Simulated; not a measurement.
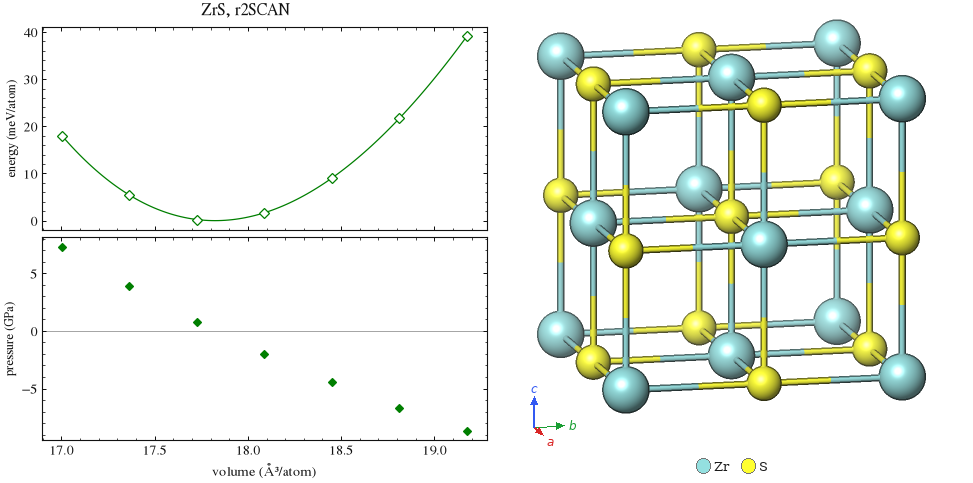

Calculation: plane-wave DFT, no spin polarisation; energies at scaled volumes of the given cell, shape and fractions fixed, counted from the fit's minimum, third-order Birch-Murnaghan fit. Level: r2SCAN.

- k mesh: 9×9×9
- occupations: Fermi–Dirac
- smearing width: 0.05 eV
- potentials: built-in PAW
- wave cutoff: 500 eV
- density cutoff: 2000 eV

Starting cell:
```cif
data_structure
_symmetry_space_group_name_H-M 'P 1'
_symmetry_Int_Tables_number 1
_cell_length_a 3.7123
_cell_length_b 3.7123
_cell_length_c 3.7123
_cell_angle_alpha 60.000
_cell_angle_beta 60.000
_cell_angle_gamma 60.000
_cell_volume 36.18
loop_
_atom_site_label
_atom_site_type_symbol
_atom_site_fract_x
_atom_site_fract_y
_atom_site_fract_z
_atom_site_occupancy
Zr1 Zr 0.00000 0.00000 0.00000 1
S1 S 0.50000 0.50000 0.50000 1
```

Caption: Energy and pressure against volume for ZrS, space group Fm-3m (No. 225). The conventional cell is drawn beside the plot.

A third-order Birch–Murnaghan fit gives V0 = 17.82 Å³/atom, B0 = 140 GPa and B′ = 4.5. The energy is 18.01 meV/atom at volume 17.00 Å³/atom and 39.05 meV/atom at 19.17 Å³/atom; the lowest computed point is at volume 17.73 Å³/atom (0.23 meV/atom). The pressure falls from 7.33 GPa at volume 17.00 Å³/atom to −8.67 GPa at 19.17 Å³/atom, and changes sign near 17.83 Å³/atom.

Run time: a run of the r2SCAN equation of state behind this (2 atoms in its input) took 27 s on 2 threads of Arm Neoverse N1. The host was shared, so the time is rough. The program was a development build.
